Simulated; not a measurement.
Al$_{8}$HO: geometry relaxation (part 1 of 2)

- system: Al$_{8}$HO (slab, 10 atoms in the cell)
- method: DFT PBEsol, scalar-relativistic, plane waves, PAW, no spin polarisation

The structure derives from a Materials Project entry. The input holds or restrains some coordinates. It belongs to a series of runs on one base structure; here: OH put at a top Al site.

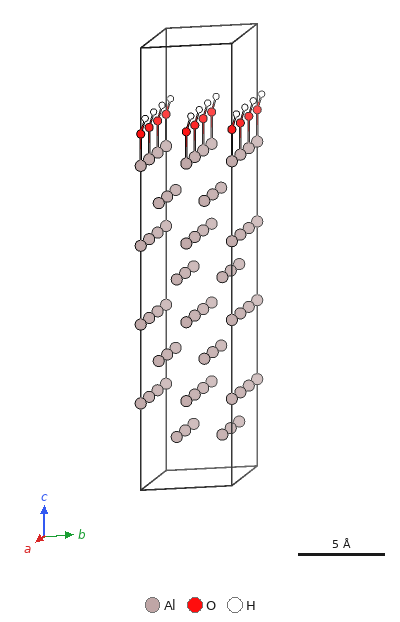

The structure as given in the input (ball-and-stick view of the 3 × 2 repeat of the cell, with the vacuum cut short, seen slightly off an axis). An atom can appear more than once, as a periodic image.

## The input
```yaml
crystal:
  lattice:
    - [2.8362844922, 0.0, 0.0]
    - [-1.4181422461, 2.4562944226, 0.0]
    - [0.0, 0.0, 36.1937615421]
  atoms:
    - { symbol: Al, position: [0.3333333333, 0.6666666667, 0.2348471018] }
    - { symbol: Al, position: [0.0, 0.0, 0.2992376836] }
    - { symbol: Al, position: [0.6666666667, 0.3333333333, 0.3636282653] }
    - { symbol: Al, position: [0.0, 0.0, 0.4280188471] }
    - { symbol: Al, position: [0.3333333333, 0.6666666667, 0.4918984047] }
    - { symbol: Al, position: [0.0, 0.0, 0.5565679947] }
    - { symbol: Al, position: [0.6666666667, 0.3333333333, 0.6213095404] }
    - { symbol: Al, position: [0.0, 0.0, 0.6870105253] }
    - { symbol: O, position: [0.0, 0.0, 0.7389531784] }
    - { symbol: H, position: [-0.0787222856, 0.0840950951, 0.7632667607] }
basis:
  ecutwfc: 420
kpoints:
  mp_grid: { grid: [12, 12, 1] }
hamiltonian:
  xc: pbesol
scf:
  occupations: { method: gaussian, width: 0.1 }
output:
  forces: true
  eigenvalues: true
  write_density: true
  write_potential: true
  elf: true
  volumetric_format: npy
relax:
  adjacent_minimum: "off"
  f_tol: 0.03
  max_steps: 70
  constraints: [{ sites: [0, 1, 2, 3] }]
efield:
  axis: 3
  dipole_correction: true
  ramp_width: 0.04
```

Run on 2 threads of Intel Xeon @ 2.70GHz, 189 GiB of memory available, shared host.

Command:
```bash
dft run input.yaml --threads 2 --pin off --max-ram 5120MiB --backend cpu --events-out ev --progress --plain --runs-dir out
```

## Log
```
Engine: dft, x86_64-unknown-linux-gnu
Pseudopotentials: kind: paw
Pseudopotential: Al, paw, valence charge 3, recommended cutoff 420 eV (normal), Al.paw
Pseudopotential: O, paw, valence charge 6, recommended cutoff 420 eV (normal), O.paw
Pseudopotential: H, paw, valence charge 1, recommended cutoff 420 eV (normal), H.paw
Functional definition: PBEsol
  exchange = pbesol_x
  correlation = pbesol_c
Crystal: 10 atoms, lattice volume = 252.153 Å³
Basis set: ecut = 420 eV, 4957 PW (Γ), exchange–correlation on 40×40×486 points (8 copies of the dense FFT grid, shifted against one another)
Bands: 26, of which v1, the nominal top of the filled ones, is band 16 counted from 1 (15 counted from 0)
Symmetry: 1 space group operations
Space group: P1 (ITA 1), of the structure as read, at distance tolerance 6.3e-5 Å
k-points: 74 of 144 (time reversal used)
Non-local potential: Al, projectors of the file, l = 0: 2, l = 1: 2, l = 2: 1
Non-local potential: O, projectors of the file, l = 0: 2, l = 1: 2, l = 2: 1
Non-local potential: H, projectors of the file, l = 0: 2, l = 1: 1
PAW form: soft (Blöchl's): semilocal exchange-correlation on the pseudo side does not see the compensation charge
PAW frozen core: Al, regenerated for the run's functional, and the local potential with it (the file was generated under x = pbe(κ = 0.804, μ = 0.2195149727645171), c = pbe(β = 0.06672455060314922))
PAW frozen core: O, regenerated for the run's functional, and the local potential with it (the file was generated under x = pbe(κ = 0.804, μ = 0.2195149727645171), c = pbe(β = 0.06672455060314922))
PAW one-centre angular grid: Al, 110 points (default); XC on 64 Gauss nodes
PAW one-centre angular grid: O, 110 points (default); XC on 64 Gauss nodes
PAW one-centre angular grid: H, 110 points (default); XC on 64 Gauss nodes
Initial density: superposition of atomic densities (neutral atoms: chi_scale 0, normalization atom), corrected by the library's trained network
Initial wavefunctions: pseudopotential atomic-orbital guess
Functional: x = pbesol(κ = 0.804, μ = 0.12345679012345678), c = pbesol(β = 0.046)
SCF iter   1: F=—  HF=-4771.710077 eV  |F-HF|=—  |Δ(HF+E_count)|=         —  Δρ=4.47e-3  dr2=4.31e0  ethr=1.77e-3  p=0.049 e·Å  D=3.53e-2 V/Å  ΔV_dip=-1.28 eV  dr2_dipole=4.24e0  V_vac-E_F(+/−)=2.99/4.27 eV  ⟨swp⟩=10.2  Hψ=13696  notcnv=0  defer=16
efield: sawtooth ramp at fractional position 0.9791 (placed from the atoms, in the widest stretch of the axis that holds none; the zero of the levels goes with the place), width 0.0400; the density the first Hamiltonian is built on has a dipole p = 0.049 e·Å; the dipole correction subtracts the counter field D = 3.53e-2 V/Å, which shifts the + side's vacuum level by -1.28 eV against the − side's; the planar-averaged density in the ramp window peaks in size at 1.2e-5 e/Å³
preconditioner: auto → LDOS  [metal: Δε(μ)=0.011 eV  Ē_g=7.196 eV  σ=0.100 eV  W_gap=0.06  n_scr=22 (ndim 8)  ℏωp=12.6 eV  f_vac=0.384  D(μ)=3.69/eV (n_scr^D=18)  β→1.0]
SCF iter   2: F=—  HF=-4771.713642 eV  |F-HF|=—  |Δ(HF+E_count)|=   3.56e-3  Δρ=1.57e-2  dr2=8.60e0  ethr=1.77e-3  p=-0.014 e·Å  D=-1.02e-2 V/Å  ΔV_dip=0.37 eV  dr2_dipole=6.43e0  V_vac-E_F(+/−)=4.25/3.88 eV  ⟨swp⟩=2.0  Hψ=2848  notcnv=0  defer=144
SCF iter   3: F=—  HF=-4771.636770 eV  |F-HF|=—  |Δ(HF+E_count)|=   7.69e-2  Δρ=1.94e-3  dr2=8.58e-2  ethr=1.77e-3  p=0.010 e·Å  D=6.94e-3 V/Å  ΔV_dip=-0.25 eV  dr2_dipole=5.50e-2  V_vac-E_F(+/−)=3.81/4.06 eV  ⟨swp⟩=1.3  Hψ=2452  notcnv=0  defer=134
SCF iter   4: F=—  HF=-4771.635832 eV  |F-HF|=—  |Δ(HF+E_count)|=   9.38e-4  Δρ=1.27e-3  dr2=3.99e-2  ethr=2.77e-4  p=0.014 e·Å  D=9.74e-3 V/Å  ΔV_dip=-0.35 eV  dr2_dipole=2.78e-2  V_vac-E_F(+/−)=3.70/4.06 eV  ⟨swp⟩=1.2  Hψ=2038  notcnv=0  defer=165
SCF iter   5: F=—  HF=-4771.635536 eV  |F-HF|=—  |Δ(HF+E_count)|=   2.96e-4  Δρ=6.05e-4  dr2=9.34e-3  ethr=1.29e-4  p=0.014 e·Å  D=1.00e-2 V/Å  ΔV_dip=-0.36 eV  dr2_dipole=6.61e-3  V_vac-E_F(+/−)=3.70/4.06 eV  ⟨swp⟩=1.0  Hψ=1654  notcnv=0  defer=165
SCF iter   6: F=—  HF=-4771.635485 eV  |F-HF|=—  |Δ(HF+E_count)|=   5.09e-5  Δρ=3.37e-5  dr2=2.87e-5  ethr=3.01e-5  p=0.015 e·Å  D=1.05e-2 V/Å  ΔV_dip=-0.38 eV  dr2_dipole=1.80e-5  V_vac-E_F(+/−)=3.68/4.06 eV  ⟨swp⟩=1.2  Hψ=1734  notcnv=0  defer=165
SCF iter   7: F=-4771.635488 eV  HF=-4771.635492 eV  |F-HF|=4.77e-6  |Δ(HF+E_count)|=   7.13e-6  Δρ=2.21e-5  dr2=4.24e-6  ethr=7.26e-8  p=0.015 e·Å  D=1.05e-2 V/Å  ΔV_dip=-0.38 eV  dr2_dipole=9.73e-7  V_vac-E_F(+/−)=3.68/4.06 eV  ⟨swp⟩=23.8  Hψ=22503  notcnv=0
SCF 1 converged in 7 iterations: F = -4771.635488 eV  dr2 = 4.24e-6
  Residual-converged pass: ⟨swp⟩=1.2  Hψ=2234  notcnv=0  max |occ|·‖R‖ = 7.1e-9 eV (tolerance 1.0e-8 eV)  dr2=4.24e-6  dr2_onsite=4.70e-8  max |Δocc| = 2.0e-10
  greatest PAW one-centre occupation: 0.858 electrons in one spin orbital (limit 2), on the O atom at site 8 (counted from 0), in its partial waves of l = 0
relax step   1: F+E_penalty+E_count = -4771.63548755 eV  Δ(F+E_penalty+E_count) = +0.000e0 eV  max|allowed force component| = 3.123e0 eV/Å  Δτ_max = 0.0000 Å  (7 SCF iters, dr2 threshold 2.25e-5 eV, accepted)
Initial density: handed on by an earlier stage of this run
Initial wavefunctions: those handed on with the density
iter 1 solved again at ethr=3.88e-4 eV; its pass at ethr=3.10e-3 eV (dr2=1.20e-1 eV) is discarded
SCF iter   1: F=—  HF=-4772.067758 eV  |F-HF|=—  |Δ(HF+E_count)|=         —  Δρ=7.51e-3  dr2=1.21e-1  ethr=3.88e-4  p=0.015 e·Å  D=1.05e-2 V/Å  ΔV_dip=-0.38 eV  dr2_dipole=3.40e-2  V_vac-E_F(+/−)=3.67/4.05 eV  ⟨swp⟩=1.9  Hψ=9350  notcnv=0  defer=278
efield: sawtooth ramp at fractional position 0.9791 (handed on by an earlier solve), width 0.0400; the density the first Hamiltonian is built on has a dipole p = 0.015 e·Å; the dipole correction subtracts the counter field D = 1.05e-2 V/Å, which shifts the + side's vacuum level by -0.38 eV against the − side's; the planar-averaged density in the ramp window peaks in size at 1.1e-6 e/Å³
preconditioner: auto → LDOS  [metal: Δε(μ)=0.024 eV  Ē_g=7.270 eV  σ=0.100 eV  W_gap=0.13  n_scr=22 (ndim 8)  ℏωp=12.6 eV  f_vac=0.387  D(μ)=3.42/eV (n_scr^D=18)  β→1.0]
SCF iter   2: F=—  HF=-4772.088317 eV  |F-HF|=—  |Δ(HF+E_count)|=   2.06e-2  Δρ=3.93e-3  dr2=7.68e-2  ethr=3.88e-4  p=0.036 e·Å  D=2.60e-2 V/Å  ΔV_dip=-0.94 eV  dr2_dipole=2.85e-3  V_vac-E_F(+/−)=3.12/4.06 eV  ⟨swp⟩=3.1  Hψ=3855  notcnv=0  defer=269
SCF iter   3: F=—  HF=-4772.065737 eV  |F-HF|=—  |Δ(HF+E_count)|=   2.26e-2  Δρ=1.34e-3  dr2=4.48e-3  ethr=2.48e-4  p=0.007 e·Å  D=4.71e-3 V/Å  ΔV_dip=-0.17 eV  dr2_dipole=5.55e-5  V_vac-E_F(+/−)=3.88/4.05 eV  ⟨swp⟩=2.3  Hψ=3306  notcnv=0  defer=271
SCF iter   4: F=—  HF=-4772.064678 eV  |F-HF|=—  |Δ(HF+E_count)|=   1.06e-3  Δρ=2.49e-4  dr2=1.90e-4  ethr=1.44e-5  p=0.010 e·Å  D=6.85e-3 V/Å  ΔV_dip=-0.25 eV  dr2_dipole=2.45e-6  V_vac-E_F(+/−)=3.80/4.05 eV  ⟨swp⟩=2.0  Hψ=2981  notcnv=0  defer=271
SCF iter   5: F=-4772.064649 eV  HF=-4772.064649 eV  |F-HF|=4.08e-7  |Δ(HF+E_count)|=   2.83e-5  Δρ=4.31e-5  dr2=5.22e-6  ethr=3.23e-7  p=0.010 e·Å  D=6.88e-3 V/Å  ΔV_dip=-0.25 eV  dr2_dipole=4.73e-8  V_vac-E_F(+/−)=3.80/4.05 eV  ⟨swp⟩=20.9  Hψ=21723  notcnv=0
SCF 2 converged in 5 iterations: F = -4772.064649 eV  dr2 = 5.22e-6
  greatest PAW one-centre occupation: 0.859 electrons in one spin orbital (limit 2), on the O atom at site 8 (counted from 0), in its partial waves of l = 0
relax step   2: F+E_penalty+E_count = -4772.06464889 eV  Δ(F+E_penalty+E_count) = -4.292e-1 eV  max|allowed force component| = 2.088e0 eV/Å  Δτ_max = 0.1943 Å  (5 SCF iters, dr2 threshold 1.00e-4 eV, accepted)
[... from here on the SCF iterations and repeated set-up lines of each step are left out, up to the last step ...]
SCF 3 converged in 5 iterations: F = -4772.304116 eV  dr2 = 3.65e-5
relax step   3: F+E_penalty+E_count = -4772.30411605 eV  Δ(F+E_penalty+E_count) = -2.395e-1 eV  max|allowed force component| = 2.540e0 eV/Å  Δτ_max = 0.1946 Å  (5 SCF iters, dr2 threshold 1.00e-4 eV, accepted)
SCF 4 converged in 5 iterations: F = -4772.441940 eV  dr2 = 7.51e-6
relax step   4: F+E_penalty+E_count = -4772.44194025 eV  Δ(F+E_penalty+E_count) = -1.378e-1 eV  max|allowed force component| = 9.709e-1 eV/Å  Δτ_max = 0.1945 Å  (5 SCF iters, dr2 threshold 1.00e-4 eV, accepted)
SCF 5 converged in 5 iterations: F = -4772.507149 eV  dr2 = 5.66e-6
relax step   5: F+E_penalty+E_count = -4772.50714924 eV  Δ(F+E_penalty+E_count) = -6.521e-2 eV  max|allowed force component| = 4.723e-1 eV/Å  Δτ_max = 0.2000 Å  (5 SCF iters, dr2 threshold 1.00e-4 eV, accepted)
SCF 6 converged in 5 iterations: F = -4772.534052 eV  dr2 = 2.00e-6
relax step   6: F+E_penalty+E_count = -4772.53405230 eV  Δ(F+E_penalty+E_count) = -2.690e-2 eV  max|allowed force component| = 1.854e-1 eV/Å  Δτ_max = 0.1915 Å  (5 SCF iters, dr2 threshold 3.26e-5 eV, accepted)
SCF 7 converged in 7 iterations: F = -4772.537050 eV  dr2 = 1.15e-8
relax step   7: F+E_penalty+E_count = -4772.53704983 eV  Δ(F+E_penalty+E_count) = -2.998e-3 eV  max|allowed force component| = 1.931e-1 eV/Å  Δτ_max = 0.1420 Å  (7 SCF iters, dr2 threshold 5.30e-6 eV, accepted)
SCF 8 converged in 6 iterations: F = -4772.539731 eV  dr2 = 1.79e-7
relax step   8: F+E_penalty+E_count = -4772.53973148 eV  Δ(F+E_penalty+E_count) = -2.682e-3 eV  max|allowed force component| = 7.315e-2 eV/Å  Δτ_max = 0.0485 Å  (6 SCF iters, dr2 threshold 5.75e-6 eV, accepted)
SCF 9 converged in 8 iterations: F = -4772.543762 eV  dr2 = 2.13e-10
relax step   9: F+E_penalty+E_count = -4772.54376248 eV  Δ(F+E_penalty+E_count) = -4.031e-3 eV  max|allowed force component| = 8.500e-2 eV/Å  Δτ_max = 0.0814 Å  (8 SCF iters, accepted)
SCF 10 converged in 7 iterations: F = -4772.560752 eV  dr2 = 7.39e-9
relax step  10: F+E_penalty+E_count = -4772.56075223 eV  Δ(F+E_penalty+E_count) = -1.699e-2 eV  max|allowed force component| = 3.947e-1 eV/Å  Δτ_max = 0.1931 Å  (7 SCF iters, dr2 threshold 1.04e-6 eV, accepted)
SCF 11 converged in 5 iterations: F = -4772.608211 eV  dr2 = 5.16e-6
relax step  11: F+E_penalty+E_count = -4772.60821107 eV  Δ(F+E_penalty+E_count) = -4.746e-2 eV  max|allowed force component| = 2.018e-1 eV/Å  Δτ_max = 0.1944 Å  (5 SCF iters, dr2 threshold 1.00e-4 eV, accepted)
SCF 12 converged in 5 iterations: F = -4772.659171 eV  dr2 = 9.02e-6
relax step  12: F+E_penalty+E_count = -4772.65917125 eV  Δ(F+E_penalty+E_count) = -5.096e-2 eV  max|allowed force component| = 3.007e-1 eV/Å  Δτ_max = 0.1940 Å  (5 SCF iters, dr2 threshold 1.06e-5 eV, accepted)
SCF 13 converged in 5 iterations: F = -4772.708886 eV  dr2 = 1.31e-5
relax step  13: F+E_penalty+E_count = -4772.70888613 eV  Δ(F+E_penalty+E_count) = -4.971e-2 eV  max|allowed force component| = 3.118e-1 eV/Å  Δτ_max = 0.1945 Å  (5 SCF iters, dr2 threshold 2.36e-5 eV, accepted)
SCF 14 converged in 5 iterations: F = -4772.769199 eV  dr2 = 1.21e-5
relax step  14: F+E_penalty+E_count = -4772.76919914 eV  Δ(F+E_penalty+E_count) = -6.031e-2 eV  max|allowed force component| = 2.337e-1 eV/Å  Δτ_max = 0.1948 Å  (5 SCF iters, dr2 threshold 9.72e-5 eV, accepted)
SCF 15 converged in 5 iterations: F = -4772.823402 eV  dr2 = 1.43e-6
relax step  15: F+E_penalty+E_count = -4772.82340159 eV  Δ(F+E_penalty+E_count) = -5.420e-2 eV  max|allowed force component| = 4.290e-1 eV/Å  Δτ_max = 0.1951 Å  (5 SCF iters, dr2 threshold 3.07e-5 eV, accepted)
SCF 16 converged in 5 iterations: F = -4772.842668 eV  dr2 = 1.86e-6
relax step  16: F+E_penalty+E_count = -4772.84266756 eV  Δ(F+E_penalty+E_count) = -1.927e-2 eV  max|allowed force component| = 3.858e-1 eV/Å  Δτ_max = 0.2000 Å  (5 SCF iters, dr2 threshold 1.00e-4 eV, accepted)
SCF 17 converged in 4 iterations: F = -4772.851905 eV  dr2 = 1.54e-5
relax step  17: F+E_penalty+E_count = -4772.85190523 eV  Δ(F+E_penalty+E_count) = -9.238e-3 eV  max|allowed force component| = 3.466e-2 eV/Å  Δτ_max = 0.1133 Å  (4 SCF iters, dr2 threshold 1.00e-4 eV, accepted)
SCF 18 converged in 4 iterations: F = -4772.851912 eV  dr2 = 7.01e-9
relax step  18: F+E_penalty+E_count = -4772.85191247 eV  Δ(F+E_penalty+E_count) = -7.242e-6 eV  max|allowed force component| = 3.222e-2 eV/Å  Δτ_max = 0.0000 Å  (4 SCF iters, accepted)
SCF 19 converged in 8 iterations: F = -4772.855536 eV  dr2 = 8.47e-11
relax step  19: F+E_penalty+E_count = -4772.85553576 eV  Δ(F+E_penalty+E_count) = -3.623e-3 eV  max|allowed force component| = 6.567e-2 eV/Å  Δτ_max = 0.1469 Å  (8 SCF iters, accepted)
SCF 20 converged in 7 iterations: F = -4772.857683 eV  dr2 = 2.64e-9
relax step  20: F+E_penalty+E_count = -4772.85768331 eV  Δ(F+E_penalty+E_count) = -2.148e-3 eV  max|allowed force component| = 5.212e-2 eV/Å  Δτ_max = 0.1890 Å  (7 SCF iters, dr2 threshold 3.73e-6 eV, accepted)
SCF 21 converged in 8 iterations: F = -4772.854143 eV  dr2 = 3.92e-10
relax step  21: F+E_penalty+E_count = -4772.85414331 eV  Δ(F+E_penalty+E_count) = +3.540e-3 eV  max|allowed force component| = 1.956e-1 eV/Å  Δτ_max = 0.1603 Å  (8 SCF iters, dr2 threshold 1.71e-6 eV, rejected (line search))
SCF iter   1: F=—  HF=-4772.873283 eV  |F-HF|=—  |Δ(HF+E_count)|=         —  Δρ=6.47e-3  dr2=7.00e-2  ethr=1.75e-3  p=0.084 e·Å  D=6.02e-2 V/Å  ΔV_dip=-2.18 eV  dr2_dipole=4.64e-3  V_vac-E_F(+/−)=1.93/4.11 eV  ⟨swp⟩=3.7  Hψ=6535  notcnv=0  defer=267
efield: sawtooth ramp at fractional position 0.9791 (handed on by an earlier solve), width 0.0400; the density the first Hamiltonian is built on has a dipole p = 0.084 e·Å; the dipole correction subtracts the counter field D = 6.02e-2 V/Å, which shifts the + side's vacuum level by -2.18 eV against the − side's; the planar-averaged density in the ramp window peaks in size at 2.8e-7 e/Å³
preconditioner: auto → LDOS  [metal: Δε(μ)=0.010 eV  Ē_g=7.862 eV  σ=0.100 eV  W_gap=0.05  n_scr=22 (ndim 8)  ℏωp=12.6 eV  f_vac=0.402  D(μ)=3.23/eV (n_scr^D=16)  β→1.0]
SCF iter   2: F=—  HF=-4772.861275 eV  |F-HF|=—  |Δ(HF+E_count)|=   1.20e-2  Δρ=1.63e-3  dr2=2.90e-2  ethr=2.26e-4  p=0.083 e·Å  D=5.95e-2 V/Å  ΔV_dip=-2.15 eV  dr2_dipole=1.49e-2  V_vac-E_F(+/−)=1.97/4.12 eV  ⟨swp⟩=2.0  Hψ=3612  notcnv=0  defer=281
SCF iter   3: F=—  HF=-4772.858536 eV  |F-HF|=—  |Δ(HF+E_count)|=   2.74e-3  Δρ=2.01e-4  dr2=1.22e-3  ethr=9.37e-5  p=0.084 e·Å  D=6.02e-2 V/Å  ΔV_dip=-2.18 eV  dr2_dipole=7.48e-4  V_vac-E_F(+/−)=1.93/4.11 eV  ⟨swp⟩=2.1  Hψ=2128  notcnv=0  defer=281
SCF iter   4: F=—  HF=-4772.858631 eV  |F-HF|=—  |Δ(HF+E_count)|=   9.50e-5  Δρ=1.55e-4  dr2=5.99e-5  ethr=3.92e-6  p=0.083 e·Å  D=5.96e-2 V/Å  ΔV_dip=-2.16 eV  dr2_dipole=3.80e-6  V_vac-E_F(+/−)=1.95/4.11 eV  ⟨swp⟩=2.2  Hψ=2480  notcnv=0  defer=281
SCF iter   5: F=—  HF=-4772.858686 eV  |F-HF|=—  |Δ(HF+E_count)|=   5.52e-5  Δρ=5.98e-5  dr2=8.54e-6  ethr=1.93e-7  p=0.084 e·Å  D=6.01e-2 V/Å  ΔV_dip=-2.17 eV  dr2_dipole=5.25e-7  V_vac-E_F(+/−)=1.94/4.11 eV  ⟨swp⟩=2.1  Hψ=2933  notcnv=0  defer=279
SCF iter   6: F=—  HF=-4772.858684 eV  |F-HF|=—  |Δ(HF+E_count)|=   2.12e-6  Δρ=7.21e-6  dr2=2.39e-7  ethr=2.76e-8  p=0.084 e·Å  D=5.99e-2 V/Å  ΔV_dip=-2.17 eV  dr2_dipole=1.21e-8  V_vac-E_F(+/−)=1.94/4.11 eV  ⟨swp⟩=2.2  Hψ=2586  notcnv=0  defer=279
iter 7 did not close the SCF: its close was put off until two iterations running show no level that it waits for move by more than its bar (scf_convergence_deferred on its scf_iter line)
SCF iter   7: F=-4772.858684 eV  HF=-4772.858684 eV  |F-HF|=1.10e-8  |Δ(HF+E_count)|=   9.19e-8  Δρ=2.30e-6  dr2=1.61e-8  ethr=3.23e-10  p=0.084 e·Å  D=5.99e-2 V/Å  ΔV_dip=-2.17 eV  dr2_dipole=4.23e-9  V_vac-E_F(+/−)=1.94/4.11 eV  ⟨swp⟩=20.0  Hψ=17650  notcnv=0
iter 8 did not close the SCF: its close was put off until two iterations running show no level that it waits for move by more than its bar (scf_convergence_deferred on its scf_iter line)
SCF iter   8: F=-4772.858684 eV  HF=-4772.858684 eV  |F-HF|=5.68e-10  |Δ(HF+E_count)|=   2.39e-8  Δρ=3.85e-7  dr2=5.47e-10  ethr=5.20e-11  p=0.084 e·Å  D=5.99e-2 V/Å  ΔV_dip=-2.17 eV  dr2_dipole=6.05e-11  V_vac-E_F(+/−)=1.94/4.11 eV  ⟨swp⟩=9.1  Hψ=12181  notcnv=0
SCF iter   9: F=-4772.858684 eV  HF=-4772.858684 eV  |F-HF|=2.55e-11  |Δ(HF+E_count)|=  8.81e-10  Δρ=9.36e-8  dr2=3.29e-11  ethr=1.76e-12  p=0.084 e·Å  D=5.99e-2 V/Å  ΔV_dip=-2.17 eV  dr2_dipole=1.22e-15  V_vac-E_F(+/−)=1.94/4.11 eV  ⟨swp⟩=6.3  Hψ=10277  notcnv=0
SCF 22 converged in 9 iterations: F = -4772.858684 eV  dr2 = 3.29e-11
relax step  22: F+E_penalty+E_count = -4772.85868393 eV  Δ(F+E_penalty+E_count) = -1.001e-3 eV  max|allowed force component| = 1.687e-2 eV/Å  Δτ_max = 0.0670 Å  (9 SCF iters, accepted)
```

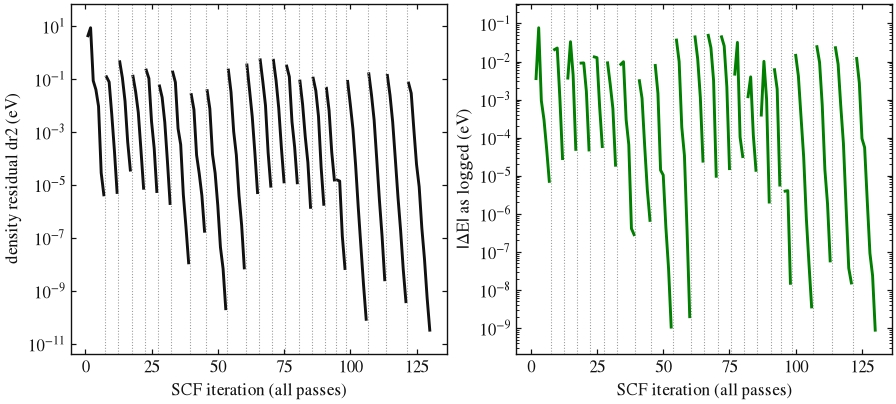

Convergence of the self-consistent field: density residual dr2 and size of the energy change against the SCF iteration. The dotted lines part the SCF passes of the relaxation: geometry steps, rejected trials and re-solves on a re-selected basis. The 22 passes take 4 to 9 iterations each, 130 in all.

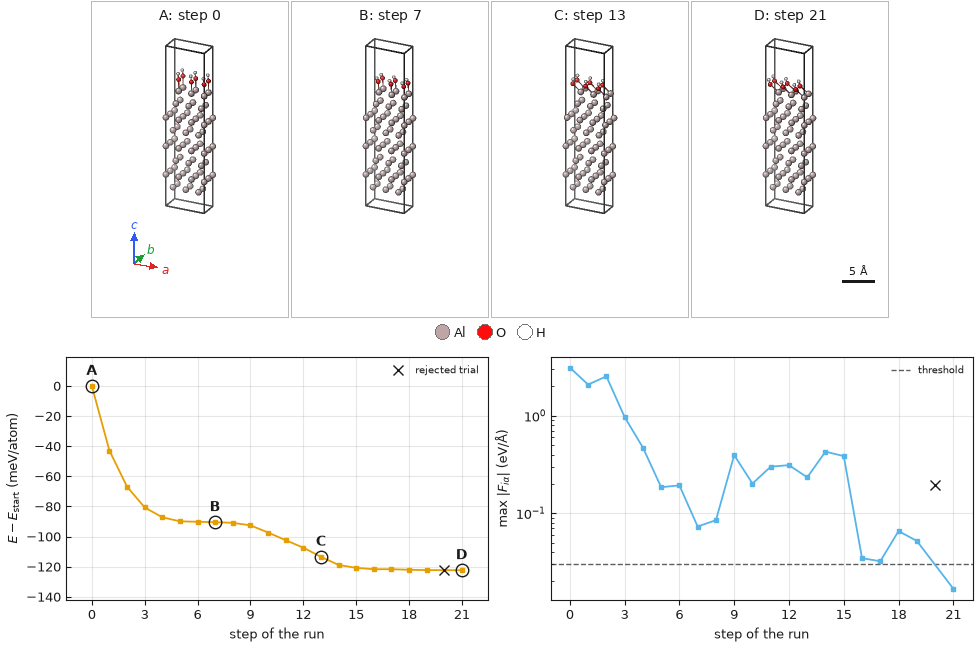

Frames of the restrained relaxation (ball-and-stick view of the 3 × 2 repeat of the cell, with the vacuum cut short, seen slightly off an axis) above the curves, on which the letters mark them (the first geometry is step 0 here and step 1 in the log).

Timing: the PBEsol relaxation behind this (10 atoms in its input) took 12 min (wall time) on 2 threads of Intel Xeon at 2.7 GHz. The machine was shared, and the program was a development build.
